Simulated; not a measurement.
## Geometry relaxation, with input and output: B4N3 (part 3 of 3)

Continued. System: B4N3 (slab, 7 atoms in the cell). Method: DFT PBE+D3(BJ), scalar-relativistic, plane waves, PAW, spin-polarised; cutoff 420 eV, 12×12×1 k-mesh, Gaussian smearing of 0.05 eV, collinear spins. The structure derives from an entry of the Crystallography Open Database. The input holds or restrains some coordinates. It belongs to a series of runs on one base structure; here: B put at a hollow N-B site.

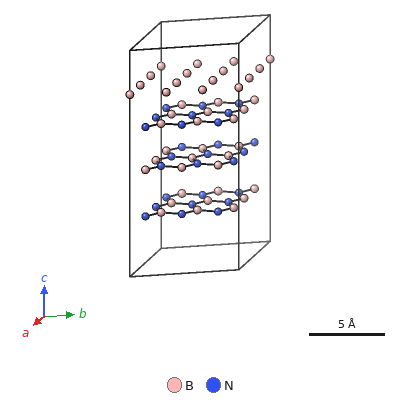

**Figure 1.** The geometry at step 8 of the log (ball-and-stick view of the 3 × 3 repeat of the cell, with the vacuum cut short, seen slightly off an axis).

## File populations.tsv
```
# site	symbol	l	j	q_up	q_dn
# orbitals = lowdin
# n_electrons = 27.000000
# spilling = 0.007288
0	B	0_2S	-	0.312601	0.312601
0	B	1_2P	-	0.982298	0.982298
1	N	0_2S	-	0.577601	0.577601
1	N	1_2P	-	2.094775	2.094776
2	B	0_2S	-	0.313137	0.313137
2	B	1_2P	-	0.988873	0.988874
3	N	0_2S	-	0.575886	0.575890
3	N	1_2P	-	2.093347	2.093362
4	B	0_2S	-	0.312558	0.312542
4	B	1_2P	-	0.989964	0.989956
5	N	0_2S	-	0.576869	0.576982
5	N	1_2P	-	2.089501	2.089998
6	B	0_2S	-	0.686237	0.687688
6	B	1_2P	-	0.795011	0.818867
```

## Trajectory as extended XYZ (Å, eV, eV/Å), 13 of the 15 frames kept, from step=1 to step=15
```
7
Lattice="2.5064 0.0000 0.0000 -1.2532 2.1706 0.0000 0.0000 0.0000 25.6168" Properties=species:S:1:pos:R:3:forces:R:3 step=1 energy=-1773.30100
B     0.0000    1.4471    8.5000    0.0000   0.0000   0.0215
N     1.2532    0.7235    8.5000    0.0000   0.0000  -0.0291
B     1.2532    0.7235   11.8084    0.0000   0.0000   0.0154
N     0.0000    1.4471   11.8084    0.0000   0.0000  -0.0105
B     0.0000    1.4471   15.1168    0.0000   0.0000  -0.0422
N     1.2532    0.7235   15.1168    0.0000   0.0000  -7.5560
B     0.0000    0.0000   15.9768    0.0000   0.0000   7.6012
7
Lattice="2.5064 0.0000 0.0000 -1.2532 2.1706 0.0000 0.0000 0.0000 25.6168" Properties=species:S:1:pos:R:3:forces:R:3 step=2 energy=-1774.52380
B     0.0000    1.4471    8.5000    0.0000   0.0000   0.0238
N     1.2532    0.7235    8.5000    0.0000   0.0000  -0.0246
B     1.2532    0.7235   11.8334    0.0000   0.0000  -0.0152
N     0.0000    1.4471   11.8321    0.0000   0.0000  -0.0054
B     0.0000    1.4471   15.1255    0.0000   0.0000  -0.1123
N     1.2532    0.7235   15.0527    0.0000   0.0000  -8.4167
B     0.0000    0.0000   16.0631    0.0000   0.0000   8.5497
7
Lattice="2.5064 0.0000 0.0000 -1.2532 2.1706 0.0000 0.0000 0.0000 25.6168" Properties=species:S:1:pos:R:3:forces:R:3 step=3 energy=-1777.48624
B     0.0000    1.4471    8.5000    0.0000   0.0000   0.0229
N     1.2532    0.7235    8.5000    0.0000   0.0000  -0.0253
B     1.2532    0.7235   11.8230    0.0000   0.0000  -0.0254
N     0.0000    1.4471   11.8210    0.0000   0.0000  -0.0228
B     0.0000    1.4471   15.1176    0.0000   0.0000  -0.9313
N     1.2532    0.7235   14.8577    0.0000   0.0000  -5.3105
B     0.0000    0.0000   16.2533    0.0000   0.0000   6.2924
7
Lattice="2.5064 0.0000 0.0000 -1.2532 2.1706 0.0000 0.0000 0.0000 25.6168" Properties=species:S:1:pos:R:3:forces:R:3 step=5 energy=-1779.42094
B     0.0000    1.4471    8.5000    0.0000   0.0000   0.0243
N     1.2532    0.7235    8.5000    0.0000   0.0000  -0.0281
B     1.2532    0.7235   11.8111    0.0000   0.0000  -0.0311
N     0.0000    1.4471   11.8052    0.0000   0.0000  -0.0783
B     0.0000    1.4471   14.9912    0.0000   0.0000  -2.7035
N     1.2532    0.7235   14.6228    0.0000   0.0000   1.8450
B     0.0000    0.0000   16.6426    0.0000   0.0000   0.9719
7
Lattice="2.5064 0.0000 0.0000 -1.2532 2.1706 0.0000 0.0000 0.0000 25.6168" Properties=species:S:1:pos:R:3:forces:R:3 step=6 energy=-1779.92308
B     0.0000    1.4471    8.5000    0.0000   0.0000   0.0179
N     1.2532    0.7235    8.5000    0.0000   0.0000  -0.0353
B     1.2532    0.7235   11.7800    0.0000   0.0000  -0.1566
N     0.0000    1.4471   11.7694    0.0000   0.0000   0.0722
B     0.0000    1.4471   14.8947    0.0000   0.0000  -0.8519
N     1.2532    0.7235   14.7609    0.0000   0.0000  -0.3634
B     0.0000    0.0000   16.8426    0.0000   0.0000   1.3171
7
Lattice="2.5064 0.0000 0.0000 -1.2532 2.1706 0.0000 0.0000 0.0000 25.6168" Properties=species:S:1:pos:R:3:forces:R:3 step=7 energy=-1780.20611
B     0.0000    1.4471    8.5000    0.0000   0.0000   0.0165
N     1.2532    0.7235    8.5000    0.0000   0.0000  -0.0385
B     1.2532    0.7235   11.7667    0.0000   0.0000  -0.1589
N     0.0000    1.4471   11.7577    0.0000   0.0000   0.0103
B     0.0000    1.4471   14.7520    0.0000   0.0000   0.1565
N     1.2532    0.7235   14.7514    0.0000   0.0000  -1.0872
B     0.0000    0.0000   17.0376    0.0000   0.0000   1.1016
7
Lattice="2.5064 0.0000 0.0000 -1.2532 2.1706 0.0000 0.0000 0.0000 25.6168" Properties=species:S:1:pos:R:3:forces:R:3 step=8 energy=-1780.37511
B     0.0000    1.4471    8.5000    0.0000   0.0000   0.0131
N     1.2532    0.7235    8.5000    0.0000   0.0000  -0.0468
B     1.2532    0.7235   11.7341    0.0000   0.0000  -0.1251
N     0.0000    1.4471   11.7280    0.0000   0.0000  -0.0463
B     0.0000    1.4471   14.6699    0.0000   0.0000   0.5855
N     1.2532    0.7235   14.7014    0.0000   0.0000  -0.8829
B     0.0000    0.0000   17.2327    0.0000   0.0000   0.5023
7
Lattice="2.5064 0.0000 0.0000 -1.2532 2.1706 0.0000 0.0000 0.0000 25.6168" Properties=species:S:1:pos:R:3:forces:R:3 step=9 energy=-1780.46836
B     0.0000    1.4471    8.5000    0.0000   0.0000  -0.0005
N     1.2532    0.7235    8.5000    0.0000   0.0000  -0.0748
B     1.2532    0.7235   11.6484    0.0000   0.0000  -0.0475
N     0.0000    1.4471   11.6461    0.0000   0.0000  -0.0111
B     0.0000    1.4471   14.7093    0.0000   0.0000  -0.2166
N     1.2532    0.7235   14.6821    0.0000   0.0000   0.0798
B     0.0000    0.0000   17.4270    0.0000   0.0000   0.2708
7
Lattice="2.5064 0.0000 0.0000 -1.2532 2.1706 0.0000 0.0000 0.0000 25.6168" Properties=species:S:1:pos:R:3:forces:R:3 step=10 energy=-1780.50843
B     0.0000    1.4471    8.5000    0.0000   0.0000  -0.0097
N     1.2532    0.7235    8.5000    0.0000   0.0000  -0.0939
B     1.2532    0.7235   11.6012    0.0000   0.0000  -0.0014
N     0.0000    1.4471   11.6006    0.0000   0.0000   0.0038
B     0.0000    1.4471   14.6919    0.0000   0.0000   0.1617
N     1.2532    0.7235   14.6955    0.0000   0.0000  -0.1895
B     0.0000    0.0000   17.6215    0.0000   0.0000   0.1290
7
Lattice="2.5064 0.0000 0.0000 -1.2532 2.1706 0.0000 0.0000 0.0000 25.6168" Properties=species:S:1:pos:R:3:forces:R:3 step=11 energy=-1780.52835
B     0.0000    1.4471    8.5000    0.0000   0.0000  -0.0043
N     1.2532    0.7235    8.5000    0.0000   0.0000  -0.0823
B     1.2532    0.7235   11.6287    0.0000   0.0000   0.0047
N     0.0000    1.4471   11.6286    0.0000   0.0000   0.0035
B     0.0000    1.4471   14.7640    0.0000   0.0000   0.0277
N     1.2532    0.7235   14.7598    0.0000   0.0000  -0.0276
B     0.0000    0.0000   17.8215    0.0000   0.0000   0.0781
7
Lattice="2.5064 0.0000 0.0000 -1.2532 2.1706 0.0000 0.0000 0.0000 25.6168" Properties=species:S:1:pos:R:3:forces:R:3 step=13 energy=-1780.54553
B     0.0000    1.4471    8.5000    0.0000   0.0000   0.0072
N     1.2532    0.7235    8.5000    0.0000   0.0000  -0.0577
B     1.2532    0.7235   11.6974    0.0000   0.0000   0.0169
N     0.0000    1.4471   11.6978    0.0000   0.0000   0.0096
B     0.0000    1.4471   14.9476    0.0000   0.0000   0.0015
N     1.2532    0.7235   14.9429    0.0000   0.0000   0.0251
B     0.0000    0.0000   18.2077    0.0000   0.0000  -0.0027
7
Lattice="2.5064 0.0000 0.0000 -1.2532 2.1706 0.0000 0.0000 0.0000 25.6168" Properties=species:S:1:pos:R:3:forces:R:3 step=14 energy=-1780.54863
B     0.0000    1.4471    8.5000    0.0000   0.0000   0.0175
N     1.2532    0.7235    8.5000    0.0000   0.0000  -0.0362
B     1.2532    0.7235   11.7747    0.0000   0.0000   0.0120
N     0.0000    1.4471   11.7751    0.0000   0.0000  -0.0016
B     0.0000    1.4471   15.0684    0.0000   0.0000   0.0153
N     1.2532    0.7235   15.0652    0.0000   0.0000   0.0040
B     0.0000    0.0000   18.3620    0.0000   0.0000  -0.0110
7
Lattice="2.5064 0.0000 0.0000 -1.2532 2.1706 0.0000 0.0000 0.0000 25.6168" Properties=species:S:1:pos:R:3:forces:R:3 step=15 energy=-1780.54934
B     0.0000    1.4471    8.5000    0.0000   0.0000   0.0214
N     1.2532    0.7235    8.5000    0.0000   0.0000  -0.0277
B     1.2532    0.7235   11.8127    0.0000   0.0000   0.0072
N     0.0000    1.4471   11.8129    0.0000   0.0000  -0.0001
B     0.0000    1.4471   15.1367    0.0000   0.0000   0.0011
N     1.2532    0.7235   15.1326    0.0000   0.0000   0.0054
B     0.0000    0.0000   18.4152    0.0000   0.0000  -0.0073
```

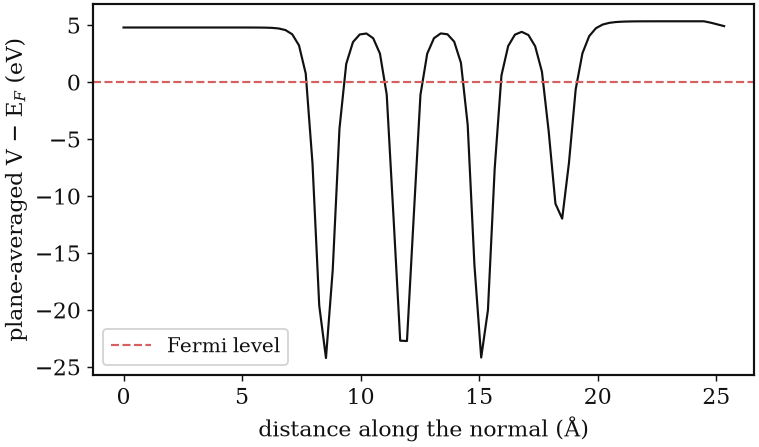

**Figure 2.** Plane average of the electrostatic potential energy of an electron across the cell, from the Fermi level. The vacuum level lies 5.36 eV above the Fermi level on the upper side and 4.81 eV on the lower.

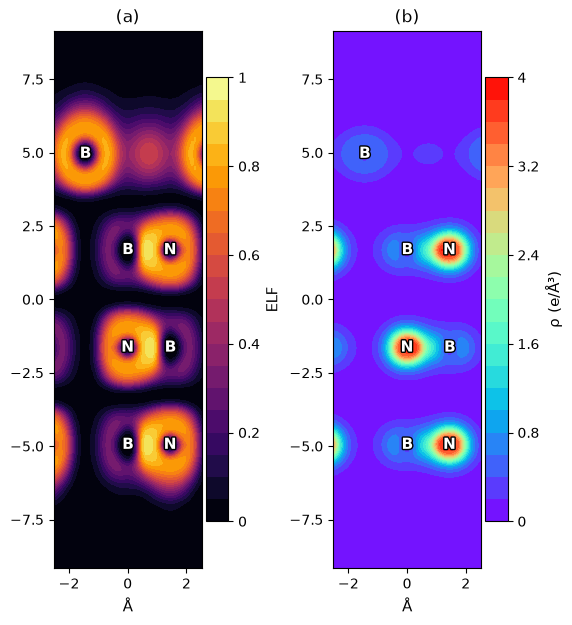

**Figure 3.** (a) electron localisation function; (b) valence pseudo-density on the (110) plane of the calculation cell, a cut from vacuum to vacuum. The section cuts through B and N sites. The density dies away to nearly zero in the vacuum. The plotted fields are those of the smooth pseudo-waves, so they aren't physical inside the PAW spheres.

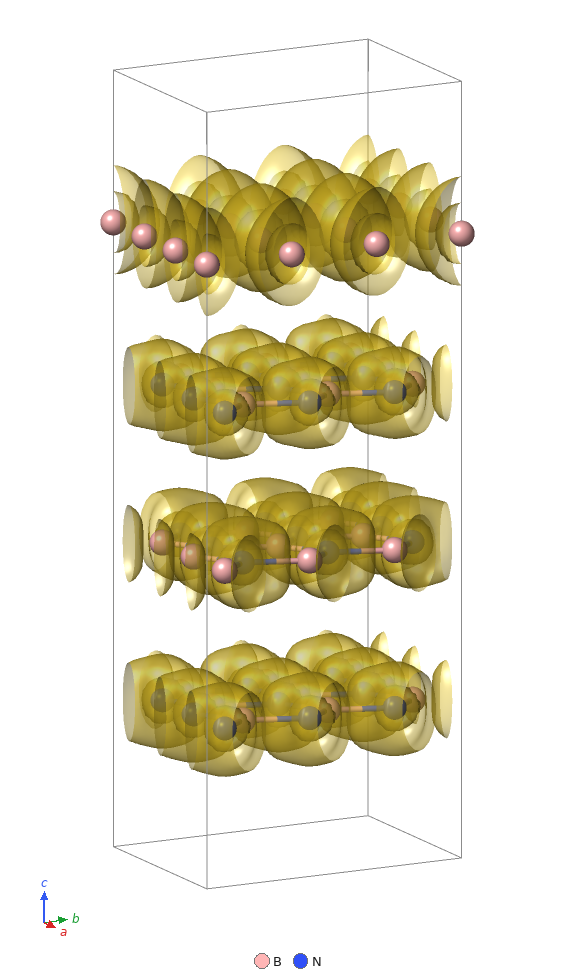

**Figure 4.** Isosurface of the electron localisation function at 0.7 (yellow), seen slightly off an axis. Core shells and regions of very low density are left out. Sticks mark near contacts. Counts are for one cell; the picture repeats the cell along the surface. 

The run was set up as follows.

## Input
```yaml
crystal:
  lattice:
    - [2.506438148, 0.0, 0.0]
    - [-1.253219074, 2.1706391092, 0.0]
    - [0.0, 0.0, 25.616846055]
  atoms:
    - { symbol: B, position: [0.3333333333, 0.6666666667, 0.3318129008] }
    - { symbol: "N", position: [0.6666666667, 0.3333333333, 0.3318129008] }
    - { symbol: B, position: [0.6666666667, 0.3333333333, 0.4609631881] }
    - { symbol: "N", position: [0.3333333333, 0.6666666667, 0.4609631881] }
    - { symbol: B, position: [0.3333333333, 0.6666666667, 0.5901134754] }
    - { symbol: "N", position: [0.6666666667, 0.3333333333, 0.5901134754] }
    - { symbol: B, position: [0.0, 0.0, 0.6236851336], spin: 1.0 }
basis:
  ecutwfc: 420
kpoints:
  mp_grid: { grid: [12, 12, 1] }
hamiltonian:
  xc: pbe
  dispersion: d3bj
scf:
  occupations: { method: gaussian, width: 0.05 }
output:
  forces: true
  eigenvalues: true
  populations: true
  write_density: true
  write_potential: true
  elf: true
  volumetric_format: npy
magnetization:
  spin_polarized: true
relax:
  adjacent_minimum: "off"
  f_tol: 0.03
  max_steps: 70
  constraints: [{ sites: [0, 1] }]
efield:
  axis: 3
  dipole_correction: true
  ramp_width: 0.04
```

Run as:
```bash
dft run input.yaml --threads 1 --pin off --max-ram 2560MiB --backend cpu --events-out ev --progress --plain --runs-dir out
```

## Summary

```json
{"quantity": "outcome", "value": "converged under the restraints of the input"}
{"quantity": "electrons treated", "value": "27"}
{"quantity": "free energy", "value": "−1780.5493 eV"}
{"quantity": "work function, top face", "value": "5.36 eV"}
{"quantity": "work function, bottom face", "value": "4.81 eV"}
{"quantity": "Fermi energy", "value": "0.028 eV"}
{"quantity": "gap on the k-point mesh", "value": "none (metallic)"}
{"quantity": "net moment of the cell", "value": "−0.03 μB"}
{"quantity": "integrated absolute moment", "value": "0.03 μB"}
{"quantity": "final volume", "value": "139.37 Å³"}
{"quantity": "work function (upper face)", "value": "5.36 eV"}
{"quantity": "largest force (length of the vector) at the end, held atoms and coordinates included", "value": "0.028 eV/Å"}
{"quantity": "hardware", "value": "1 thread of AMD EPYC (Zen 5), 176 GiB of memory available, shared host"}
{"quantity": "wall time", "value": "2.3 min"}
{"quantity": "peak memory", "value": "0.44 GiB"}
```

## Notes

Notes on the run: starting moments were lost or changed; the exchange-correlation potential is rough where the density is thin.
